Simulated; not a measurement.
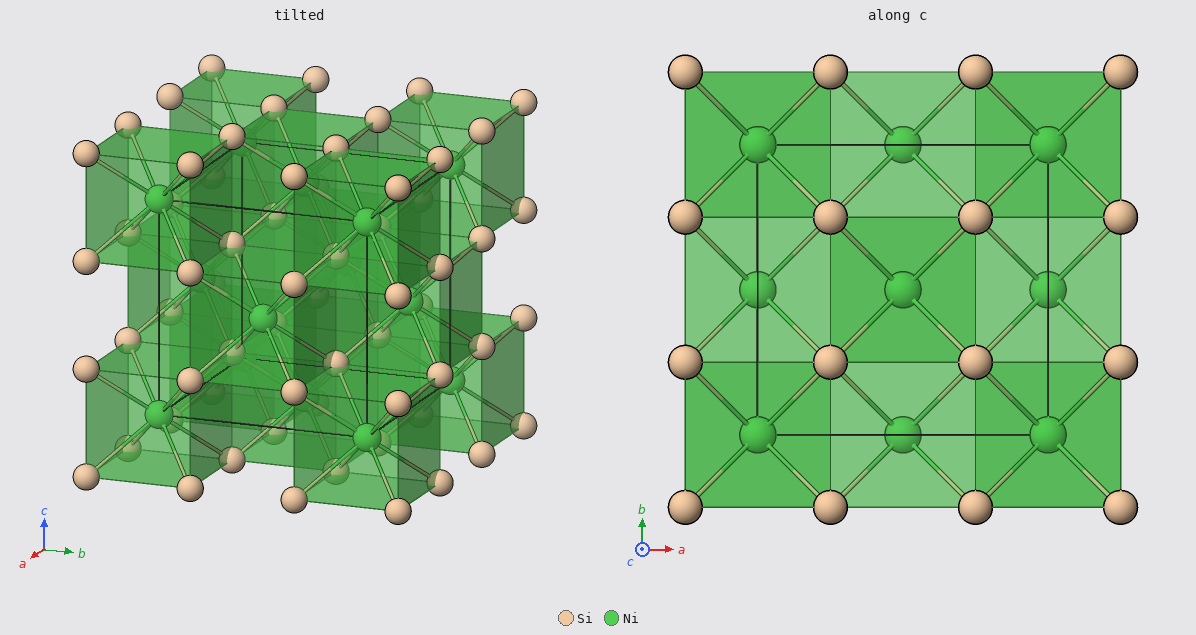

This polyhedral model is shown slightly off an axis and along the c axis. The parallelepiped is the conventional unit cell. A few atoms beyond the faces are included. Cell: a = 5.406 Å, b = 5.406 Å, c = 5.406 Å, α = 90.00°, β = 90.00°, γ = 90.00°.

What is this?

The structure is one of Si₂Ni. Space group Fm-3m (No. 225), lattice face-centred cubic. Prototype: fluorite (CaF₂ type). The cell has 12 atoms, namely 8 Si, 4 Ni. The polyhedra are NiSi8 cubes; they share edges. The Si atoms are each bonded to four Ni in a tetrahedral arrangement at about 2.3 Å. The Ni atoms are each bonded to eight Si in a cubic arrangement at about 2.3 Å. The bonds build a three-dimensional framework.

The starting point was a structure as deposited in the Crystallography Open Database. Earlier steps of the study may have refined or changed the cell and positions. The program was used for an electronic-structure calculation on it.

The run behind this (3 atoms in its input) needed 17 s of wall time on one thread of Arm Neoverse V1, with a peak memory of 0.46 GiB. The host was shared, and the program was a development build.
